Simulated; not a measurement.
# A series of single points on Li

System: Li (Im-3m, 1 atom in the cell).
Method: Kohn-Sham DFT of a periodic cell, HISS, built-in PAW, no spin polarisation.

The 5 runs differ only in the geometry, by an even scaling of the cell at fixed fractional positions. The structure derives from an entry of the Crystallography Open Database.

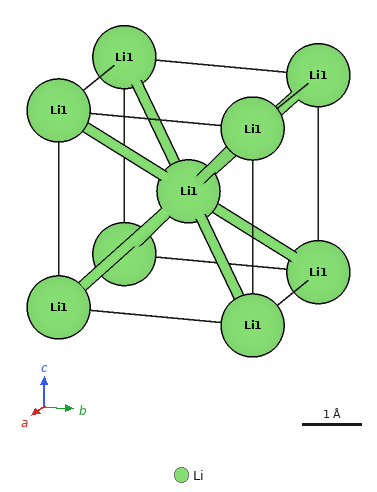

Figure 1. The structure of run 3 (ball-and-stick view of the cell 2 times as large as that of the calculation, set on its symmetry axes, seen slightly off an axis; atoms are numbered from 1 in the order of the input).

### Input of run 3
```yaml
crystal:
  lattice:
    - [-1.75465, 1.75465, 1.75465]
    - [1.75465, -1.75465, 1.75465]
    - [1.75465, 1.75465, -1.75465]
  atoms:
    - { symbol: Li, position: [0.0, 0.0, 0.0] }
hamiltonian:
  xc: hiss
  pseudopotentials: { kind: paw }
kpoints:
  mp_grid: { grid: [6, 6, 6] }
scf:
  occupations: { method: fermi_dirac, width: 0.05 }
  exx: { singularity: none }
output:
  forces: true
  stress: true
  eigenvalues: true
```

Command:
```bash
dft run input.yaml --threads 2 --pin off --max-ram 5632MiB --backend cpu --events-out ev --progress --plain --runs-dir out
```

Lattice vectors (Å) and fractional positions of run 3:
```
  -1.754650    1.754650    1.754650
   1.754650   -1.754650    1.754650
   1.754650    1.754650   -1.754650
Li  0.000000  0.000000  0.000000
```

Run 4 differs from it as follows:
```diff
-    - [-1.75465, 1.75465, 1.75465]
-    - [1.75465, -1.75465, 1.75465]
-    - [1.75465, 1.75465, -1.75465]
+    - [-1.7662705373, 1.7662705373, 1.7662705373]
+    - [1.7662705373, -1.7662705373, 1.7662705373]
+    - [1.7662705373, 1.7662705373, -1.7662705373]
```

### Results, with one run withheld

| run | volume per atom (Å³) | free energy per atom, from the lowest run given (meV) | pressure (GPa) |
| --- | --- | --- | --- |
| 1 | 20.312 | 3.45 | 0.88 |
| 2 | 20.744 | 1.51 | 0.56 |
| 3 | 21.609 | 0.00 | 0.01 |
| 4 | 22.041 | ? | ? |
| 5 | 22.905 | 2.71 | −0.66 |

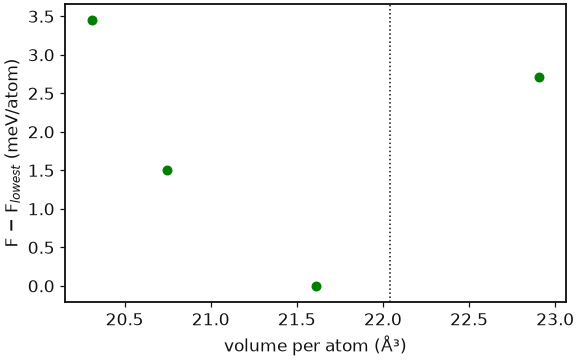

Figure 2. Free energy per atom of the runs given; the dotted line marks run 4.

Estimate the energy of run 4 from the others.

A quadratic polynomial in V^(−2/3) (the Birch–Murnaghan form), fitted to the 4 runs given, misses them by at most 0.01 meV per atom. With x = V^(−2/3) − 0.12992 Å⁻², it reads F = 0.13757 + 246.98 x + 1.1471e+05 x² (meV per atom). At run 4 it gives 0.31 meV per atom, and the run itself gives 0.30. The slope of the fit gives a pressure −dF/dV of −0.23 GPa there, and the run prints −0.23 GPa. The fit has its minimum at 21.623 Å³ per atom, where V d²F/dV² gives 12.5 GPa: the bulk modulus at this level, since symmetry fixes the shape and the positions.

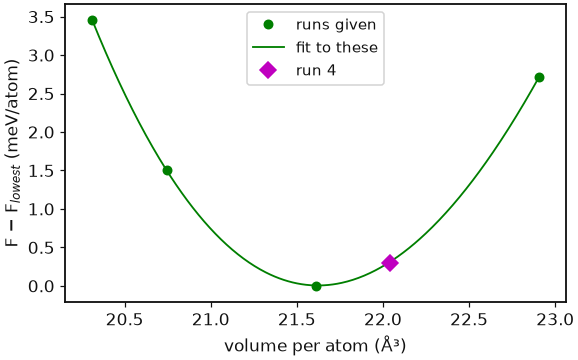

Figure 3. The fit and the withheld run.

### Output, shortened to warnings, some set-up lines, iterations and results (run 4)
```
Warning: output.stress: scf.convergence.dr2_threshold = 1e-7 eV (the SCF's general default) is looser than the 1e-10 eV advised for a printed stress (1e-10 eV for each atom of the cell: 1). What an SCF threshold leaves in a stress goes as its square root, and in the free energy as the threshold itself, and one threshold admits the most on a small cell: of the crystals measured, under no hybrid …
Warning: output.stress: scf.exx.energy_threshold = 1e-6 eV is looser than the 1e-8 eV advised for a stress under a hybrid functional (1e-8 eV for each atom of the cell: 1). Every SCF of the exchange loop can meet its threshold on dr2 while the loop round them stops early: no threshold on dr2 bounds what that leaves in the stress. Set scf.exx.energy_threshold to 1e-8 eV or tighter. The threshold …
Basis set: ecut = 420 eV, 429 PW (Γ), exchange–correlation on 48×48×48 points (8 copies of the dense FFT grid, shifted against one another)
Symmetry: 48 space group operations
k-points: 16 of 216
Initial density: superposition of atomic densities (neutral atoms: chi_scale 0, normalization atom), corrected by the library's trained network
[...]
SCF iter   1: F=—  HF=-204.735024 eV  |F-HF|=—  |Δ(HF+E_count)|=         —  Δρ=2.33e-4  dr2=8.47e-6  ethr=1.77e-3  ⟨swp⟩=6.0  Hψ=452  notcnv=0
SCF iter   2: F=—  HF=-204.735023 eV  |F-HF|=—  |Δ(HF+E_count)|=   1.48e-6  Δρ=1.17e-4  dr2=2.15e-6  ethr=2.82e-7  ⟨swp⟩=2.6  Hψ=149  notcnv=0
SCF iter   3: F=—  HF=-204.735021 eV  |F-HF|=—  |Δ(HF+E_count)|=   1.65e-6  Δρ=1.87e-6  dr2=8.91e-10  ethr=2.45e-11  ⟨swp⟩=4.0  Hψ=292  notcnv=0
SCF iter   4: F=-204.735021 eV  HF=-204.735021 eV  |F-HF|=7.39e-12  |Δ(HF+E_count)|=  4.41e-10  Δρ=4.25e-7  dr2=2.46e-11  ethr=2.45e-11  ⟨swp⟩=2.0  Hψ=121  notcnv=0
SCF 1 converged in 4 iterations: F = -204.735021 eV  dr2 = 2.46e-11
SCF iter   1: F=—  HF=-204.938401 eV  |F-HF|=—  |Δ(HF+E_count)|=         —  Δρ=7.02e-4  dr2=1.03e-4  ethr=2.00e-6  ⟨swp⟩=4.7  Hψ=550  notcnv=0
SCF iter   2: F=—  HF=-204.938337 eV  |F-HF|=—  |Δ(HF+E_count)|=   6.44e-5  Δρ=3.35e-4  dr2=3.10e-5  ethr=2.00e-6  ⟨swp⟩=2.0  Hψ=121  notcnv=0
SCF iter   3: F=—  HF=-204.938319 eV  |F-HF|=—  |Δ(HF+E_count)|=   1.81e-5  Δρ=5.00e-6  dr2=1.02e-5  ethr=7.19e-7  ⟨swp⟩=2.3  Hψ=126  notcnv=0
SCF iter   4: F=—  HF=-204.938498 eV  |F-HF|=—  |Δ(HF+E_count)|=   1.79e-4  Δρ=4.50e-5  dr2=2.78e-7  ethr=1.18e-10  ⟨swp⟩=4.6  Hψ=322  notcnv=0  defer=1
SCF iter   5: F=-204.938497 eV  HF=-204.938498 eV  |F-HF|=1.29e-7  |Δ(HF+E_count)|=   3.49e-7  Δρ=1.52e-6  dr2=3.63e-8  ethr=1.18e-10  ⟨swp⟩=4.0  Hψ=171  notcnv=0
SCF 2 converged in 5 iterations: F = -204.938497 eV  dr2 = 3.63e-8
SCF iter   1: F=—  HF=-204.938505 eV  |F-HF|=—  |Δ(HF+E_count)|=         —  Δρ=3.18e-6  dr2=1.31e-9  ethr=1.58e-7  ⟨swp⟩=2.9  Hψ=210  notcnv=0
SCF iter   2: F=-204.938505 eV  HF=-204.938505 eV  |F-HF|=4.62e-10  |Δ(HF+E_count)|=   9.51e-9  Δρ=1.33e-6  dr2=4.75e-10  ethr=3.70e-11  ⟨swp⟩=3.9  Hψ=184  notcnv=0
SCF 3 converged in 2 iterations: F = -204.938505 eV  dr2 = 4.75e-10
  Residual-converged pass: ⟨swp⟩=1.1  Hψ=97  notcnv=0  max |occ|·‖R‖ = 2.1e-6 eV (tolerance 2.4e-6 eV)  dr2=4.75e-10  dr2_onsite=9.36e-11  max |Δocc| = 1.1e-15
hybrid outer 2: dexx = +4.743e-9 eV, tail = 1.23e-9 eV, Δε = 9.26e-4 eV (about 5.29e-5 eV left of the loop's levels)
hybrid SCF converged: 2 outer / 7 inner (+4 warm-up), last move |dexx| = 4.74e-9 eV, tail = 1.23e-9 eV
Stability not checked: this state was not tested for a lower state beside it, because the functional holds exact exchange (a hybrid, or Hartree-Fock), whose exchange loop this test does not read (fock_operator; see scf.lower_state_search)
Free energy (F): -204.938505 eV
Frozen-core exchange: fock
Harris-Foulkes:  -204.938505 eV  (|F-HF|=4.62e-10)
Internal energy: -204.923253 eV  (E = F + TS)
E sigma→0 (E₀):  -204.930879 eV
Entropy (-TS):   -0.015253 eV (-15.253 meV/atom)
Fermi energy:    0.869509 eV
--- Per-component energies (eV) ---
  E_band       = -101.667055
  E_kinetic    = 20.950507
  E_local      = -134.599757  (includes V_loc(G=0)·N_el)
  E_nonlocal   = -33.324641
  E_hartree    = 40.007975
  E_xc         = -7.594164
  E_vxc        = -9.593407  (∫ρ·V_xc dr)
  E_exx        = -10.269546  (= α·E_x^exact, valence–valence)
  E_paw        = -13.338150  (= ΣΔE_a)
  E_vpaw       = -4.576680  (= ΣTr[D̂ρ^β])
  E_aug_tail   = 0.000016  (compensation charges beyond the density's cutoff)
  E_ewald      = -66.755493
  E_smearing   = -0.015253  (= −TS)
  E_closure    = 0.000000  (closes the sum)
  Σ components = -204.938505   (vs F -204.938505, Δ=2.84e-14)
--- Forces (eV/Å), atoms counted from 1 ---
  atom   1  Li     0.00000000    -0.00000000     0.00000000
  max |Σ_I F_I| component: 1.71e-30 eV/Å
--- Stress (GPa, compression-positive) ---
       -0.229438       0.000000       0.000000
        0.000000      -0.229438      -0.000000
        0.000000      -0.000000      -0.229438
  P = ⅓ Tr σ = -0.2294 GPa (-2.294 kbar)
```

The program warns: the exchange loop's threshold is looser than advised for the stress; the SCF threshold is looser than advised for the printed stress.

Run times: 5 timed runs behind this (HISS single point) took 3.3 to 4 s of wall time each (median 3.6 s), on 2 threads of AMD EPYC 7B13 (Zen 3). The hosts were shared, so the times are rough. The program was a development build.
